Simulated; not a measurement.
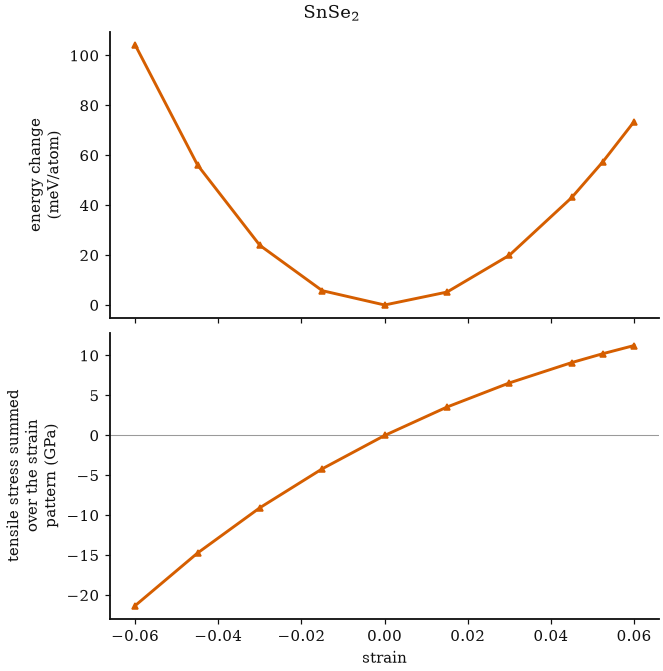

Computed with an electronic-structure code: homogeneous strain of a crystal along one Voigt pattern with engineering shear, fractional coordinates fixed, by plane-wave density functional theory with PAW datasets, free energies less that of the undisturbed cell; scalar-relativistic. Level: PBE, no spin polarisation.

```tsv
setting	value
wave cutoff	420 eV
k mesh	12×12×4
occupations	Gaussian
smearing width	0.05 eV
k shift	(0, 0, 0) (mesh steps)
start	relaxed
strain pattern	(1, 1, 0, 0, 0, 0) (xx yy zz yz xz xy with engineering shear)
```

Structure:
```yaml
crystal:
  lattice:
    - [3.87175, 0.00000, 0.00000]
    - [-1.93587, 3.35303, 0.00000]
    - [0.00000, 0.00000, 6.98802]
  atoms:
    - { symbol: Sn, position: [0.00000, 0.00000, 0.00000] }
    - { symbol: Se, position: [0.33333, 0.66667, 0.22815] }
    - { symbol: Se, position: [0.66667, 0.33333, 0.77185] }
```

Energy change and tensile stress summed over the strain pattern against strain for SnSe₂, space group P-3m1 (No. 164).

The energy rises on both sides of the starting structure, which is therefore the lowest of these points. The energy change is 104 meV/atom at strain −0.0600 and 74 meV/atom at 0.0600; the lowest computed point is at strain 0.0000 (0 meV/atom), in a single well. The tensile stress summed over the strain pattern rises from −21.3 GPa at strain −0.0600 to 11.2 GPa at 0.0600, and changes sign near 0.000. The slope of tensile stress is 257 GPa.

Run times: 10 of the runs behind this (PBE single point; inputs of 3 atoms) took 5.8 to 9.8 s of wall time each (median 6.7 s), on one thread of Arm Neoverse V2. Launch command: `dft run input.yaml --threads 1 --pin off --max-ram 2560MiB --backend cpu --events-out ev --progress --plain --runs-dir out`. The hosts were shared with other jobs. The program was a development build.
